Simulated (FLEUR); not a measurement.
**A series of single points on SnSe**

System: SnSe (2 atoms in the cell).
Method: Kohn-Sham DFT of a periodic cell, SCAN, all-electron, no spin polarisation (FLEUR MaX-R8.1 (later development tree)).

The 5 runs differ only in the geometry, by an even scaling of the cell at fixed fractional positions. The structure derives from an entry of the Crystallography Open Database.

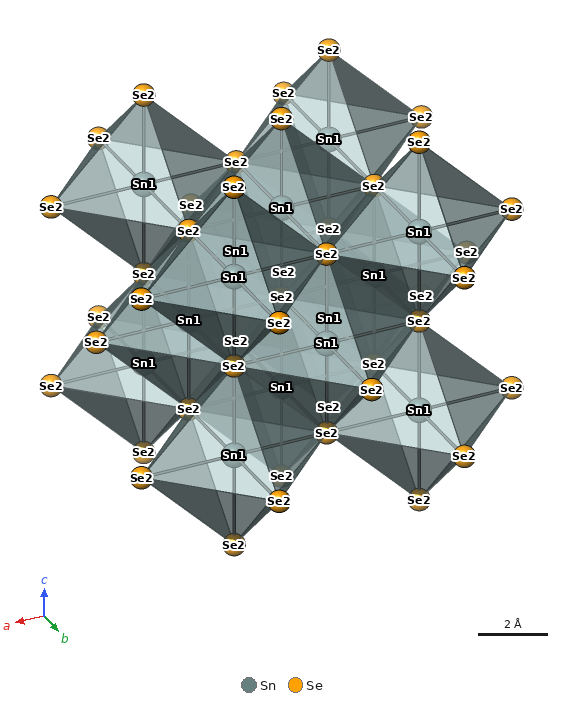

Figure 1. The structure of run 3 (polyhedral view of the cell 4 times as large as that of the calculation, set on its symmetry axes, seen at an oblique angle; polyhedra are completed across the faces of the cell; atoms are numbered from 1 in the order of the input).

## Input of run 3
```
<?xml version="1.0" encoding="UTF-8" standalone="no"?>
<fleurInput fleurInputVersion="0.39">
   <comment>
      SnSe                                                                                                
   </comment>
   <calculationSetup>
      <cutoffs Kmax="4.1" Gmax="12.7" GmaxXC="12.7" numbands="0"/>
      <scfLoop itmax="80" minDistance="0.0001" maxIterBroyd="30" imix="Anderson" alpha="0.05" precondParam="0.0" spinf="2.0" sdNocoIR="T"/>
      <coreElectrons ctail="F" frcor="F" kcrel="0" coretail_lmax="0"/>
      <xcFunctional name="LibXC" relativisticCorrections="F">
         <LibXCName exchange="mgga_x_scan" correlation="mgga_c_scan"/>
         <AuxGGA exchange="117" correlation="130"/>
      </xcFunctional>
      <magnetism jspins="1"/>
      <soc l_soc="F" theta="0.0" phi="0.0" spav="F"/>
      <expertModes spex="0" secvar="F"/>
      <geometryOptimization l_f="F" forcealpha="1.0" forcemix="BFGS" epsdisp="0.00001" epsforce="0.00001"/>
      <ldaU l_linMix="F" mixParam="0.05" spinf="1.0"/>
   </calculationSetup>
   <cell>
      <bzIntegration valenceElectrons="38.0" mode="hist" fermiSmearingEnergy="0.00183747">
         <kPointListSelection listName="default-1"/>
         <!-- k-points included here -->
         <xi:include xmlns:xi="http://www.w3.org/2001/XInclude" href="kpts.xml"> </xi:include>
      </bzIntegration>
      <!-- symmetry operations included here -->
      <xi:include xmlns:xi="http://www.w3.org/2001/XInclude" href="sym.xml"> </xi:include>
      <bulkLattice scale="1.0000000000">
         <bravaisMatrix>
            <row-1>    0.0000000000000000     5.6880756350459993     5.6880756350459993</row-1>
            <row-2>    5.6880756350459993     0.0000000000000000     5.6880756350459993</row-2>
            <row-3>    5.6880756350459993     5.6880756350459993     0.0000000000000000</row-3>
         </bravaisMatrix>
      </bulkLattice>
   </cell>
   <atomSpecies>
      <species name="Tin (Sn)" element="Sn" atomicNumber="50">
         <mtSphere radius="2.63" gridPoints="879" logIncrement="0.015"/>
         <atomicCutoffs lmax="10" lnonsphr="10"/>
         <electronConfig flipSpins="F">
            <coreConfig>(1s1/2) (2s1/2) (2p1/2) (2p3/2) (3s1/2) (3p1/2) (3p3/2) (3d3/2) (3d5/2)</coreConfig>
            <valenceConfig>(4s1/2) (4p1/2) (4p3/2) (5s1/2) (4d3/2) (4d5/2) (5p1/2) (5p3/2)</valenceConfig>
            <stateOccupation state="(5p1/2)" spinUp="0.333333" spinDown="0.333333"/>
            <stateOccupation state="(5p3/2)" spinUp="0.666667" spinDown="0.666667"/>
         </electronConfig>
         <energyParameters s="5" p="5" d="4" f="4"/>
         <lo type="SCLO" l="0" n="4" eDeriv="0"/>
         <lo type="SCLO" l="1" n="4" eDeriv="0"/>
         <lo type="SCLO" l="1" n="4" eDeriv="1"/>
         <lo type="SCLO" l="2" n="4" eDeriv="2"/>
         <lo type="SCLO" l="3" n="4" eDeriv="2"/>
      </species>
      <species name="Selenium (Se)" element="Se" atomicNumber="34">
         <mtSphere radius="2.48" gridPoints="847" logIncrement="0.015"/>
         <atomicCutoffs lmax="10" lnonsphr="10"/>
         <electronConfig flipSpins="F">
            <coreConfig>(1s1/2) (2s1/2) (2p1/2) (2p3/2) (3s1/2) (3p1/2) (3p3/2)</coreConfig>
            <valenceConfig>(3d3/2) (3d5/2) (4s1/2) (4p1/2) (4p3/2)</valenceConfig>
            <stateOccupation state="(4p1/2)" spinUp="0.666667" spinDown="0.666667"/>
            <stateOccupation state="(4p3/2)" spinUp="1.333333" spinDown="1.333333"/>
         </electronConfig>
         <energyParameters s="4" p="4" d="4" f="4"/>
         <lo type="SCLO" l="2" n="3" eDeriv="0"/>
         <lo type="SCLO" l="0" n="4" eDeriv="2"/>
         <lo type="SCLO" l="1" n="4" eDeriv="2"/>
         <lo type="SCLO" l="3" n="4" eDeriv="2"/>
      </species>
   </atomSpecies>
   <atomGroups>
      <atomGroup species="Tin (Sn)">
         <relPos label="                   1">.0000000000 .0000000000 .0000000000</relPos>
         <force calculate="T" relaxXYZ="TTT"/>
      </atomGroup>
      <atomGroup species="Selenium (Se)">
         <relPos label="                   2">1.000/2.000 1.000/2.000 1.000/2.000</relPos>
         <force calculate="T" relaxXYZ="TTT"/>
      </atomGroup>
   </atomGroups>
   <output dos="F" band="F" slice="F">
      <checks vchk="F" cdinf="F"/>
      <bandDOS minEnergy="-.5*Htr" maxEnergy="0.5*Htr" sigma="0.015" storeEVData="T"/>
      <vacuumDOS vacdos="F" integ="F" star="F" nstars="0" locx1="0.0" locy1="0.0" locx2="0.0" locy2="0.0" nstm="0" tworkf="0.0"/>
      <unfoldingBand unfoldBand="F" supercellX="1" supercellY="1" supercellZ="1"/>
      <plotting iplot="0" polar="F">
         <plot TwoD="T" vec1="  1.0  0.0  0.0" vec2="  0.0  1.0  0.0" vec3="  0.0  0.0  1.0" zero="  0.0  0.0  0.0" file="plot"/>
      </plotting>
      <chargeDensitySlicing numkpt="0" minEigenval="0.0" maxEigenval="0.0" nnne="0" pallst="F"/>
      <specialOutput eonly="F"/>
      <moessbauerParams electricFieldGradient="T" isomerShift="T" coreHyperfine="T" valenceHyperfine="T"/>
      <magneticCircularDichroism mcd="F" energyLo="-10.0" energyUp="0.0"/>
   </output>
  <!-- We include the file relax.xml here to enable relaxations (see documentation) -->
  <xi:include xmlns:xi="http://www.w3.org/2001/XInclude" href="relax.xml"> <xi:fallback/> </xi:include>
</fleurInput>
```

Command:
```bash
inpgen -f crystal.txt -profile fastHighL; fleur_MPI
```

Run 2 has the same physical settings and fractional positions; its lattice vectors (Å) are:
```
   0.000000    2.969319    2.969319
   2.969319    0.000000    2.969319
   2.969319    2.969319    0.000000
```

## Results, with one run withheld

```tsv
run	volume per atom (Å³)	free energy per atom, from the lowest run given (meV)	gap on the mesh (eV)
1	25.635	16.11	0.72
2	26.180	?	?
3	27.271	0.00	0.44
4	28.362	7.84	0.27
5	28.907	16.32	0.20
```

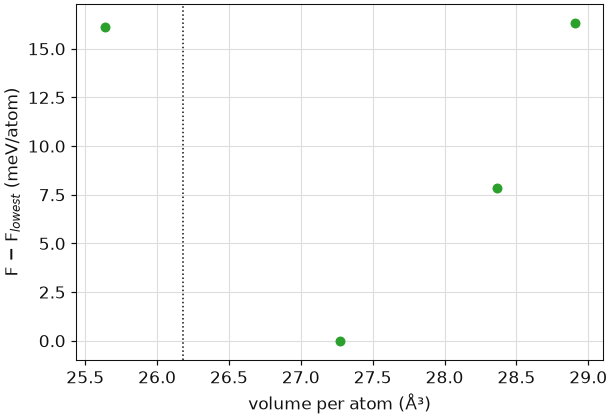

Figure 2. Free energy per atom of the runs given; the dotted line marks run 2.

Estimate the energy of run 2 from the others.

A quadratic polynomial in V^(−2/3) (the Birch–Murnaghan form), fitted to the 4 runs given, misses them by at most 0.01 meV per atom. With x = V^(−2/3) − 0.10977 Å⁻², it reads F = 0.53475 − 1393.1 x + 8.3016e+05 x² (meV per atom). At run 2 it gives 6.51 meV per atom, and the run itself gives 6.40. The fit has its minimum at 27.184 Å³ per atom, where V d²F/dV² gives 53.2 GPa: the bulk modulus at this level, since symmetry fixes the shape and the positions. The gap on the mesh goes, without turning, from 0.72 eV in run 1 to 0.20 eV in run 5; run 2 has 0.62 eV. These are gaps of this functional on this mesh, which can miss the band edges; they aren't the measured gap.

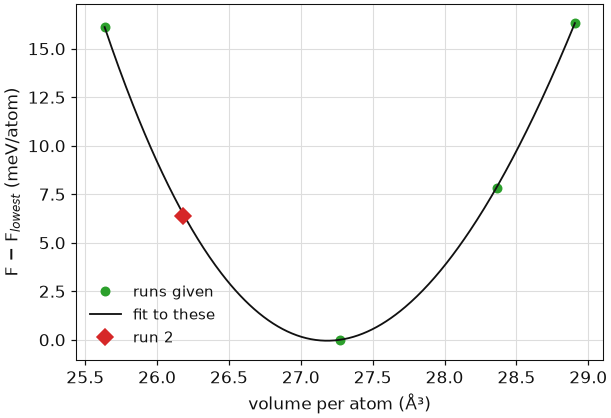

Figure 3. The fit and the withheld run.

## End of the output (run 2)
```
[...]
The functional 'Perdew, Burke & Ernzerhof' is a correlation functional, it belongs to the 'GGA' family and is defined in the reference(s):
[1] J. P. Perdew, K. Burke, and M. Ernzerhof.,  Phys. Rev. Lett. 77, 3865 (1996)
[2] J. P. Perdew, K. Burke, and M. Ernzerhof.,  Phys. Rev. Lett. 78, 1396 (1997)
 Using same functional for VXC and EXC

 Iteration:    14   Distance:       0.00119335 me/bohr^3
The functional 'Hammer, Hansen, and Norskov' is an exchange functional, it belongs to the 'GGA' family and is defined in the reference(s):
[1] B. Hammer, L. B. Hansen, and J. K. Nørskov.,  Phys. Rev. B 59, 7413 (1999)
The functional 'Perdew, Burke & Ernzerhof' is a correlation functional, it belongs to the 'GGA' family and is defined in the reference(s):
[1] J. P. Perdew, K. Burke, and M. Ernzerhof.,  Phys. Rev. Lett. 77, 3865 (1996)
[2] J. P. Perdew, K. Burke, and M. Ernzerhof.,  Phys. Rev. Lett. 78, 1396 (1997)
 Using same functional for VXC and EXC

 Iteration:    15   Distance:       0.00042748 me/bohr^3
The functional 'Hammer, Hansen, and Norskov' is an exchange functional, it belongs to the 'GGA' family and is defined in the reference(s):
[1] B. Hammer, L. B. Hansen, and J. K. Nørskov.,  Phys. Rev. B 59, 7413 (1999)
The functional 'Perdew, Burke & Ernzerhof' is a correlation functional, it belongs to the 'GGA' family and is defined in the reference(s):
[1] J. P. Perdew, K. Burke, and M. Ernzerhof.,  Phys. Rev. Lett. 77, 3865 (1996)
[2] J. P. Perdew, K. Burke, and M. Ernzerhof.,  Phys. Rev. Lett. 78, 1396 (1997)
 Using same functional for VXC and EXC

 Iteration:    16   Distance:       0.00010065 me/bohr^3
The functional 'Hammer, Hansen, and Norskov' is an exchange functional, it belongs to the 'GGA' family and is defined in the reference(s):
[1] B. Hammer, L. B. Hansen, and J. K. Nørskov.,  Phys. Rev. B 59, 7413 (1999)
The functional 'Perdew, Burke & Ernzerhof' is a correlation functional, it belongs to the 'GGA' family and is defined in the reference(s):
[1] J. P. Perdew, K. Burke, and M. Ernzerhof.,  Phys. Rev. Lett. 77, 3865 (1996)
[2] J. P. Perdew, K. Burke, and M. Ernzerhof.,  Phys. Rev. Lett. 78, 1396 (1997)
 Using same functional for VXC and EXC

 Iteration:    17   Distance:       0.00007290 me/bohr^3

 ********************************************************************
 Run finished successfully
 Stop message:
   all done
 ********************************************************************
```

Time and hardware: 5 timed runs behind this (SCAN equation of state; inputs of 2 atoms) took 56 to 65 s of wall time each (median 64 s), on one thread of AMD EPYC 7R43 (Zen 3). The hosts were shared, so the times are rough.
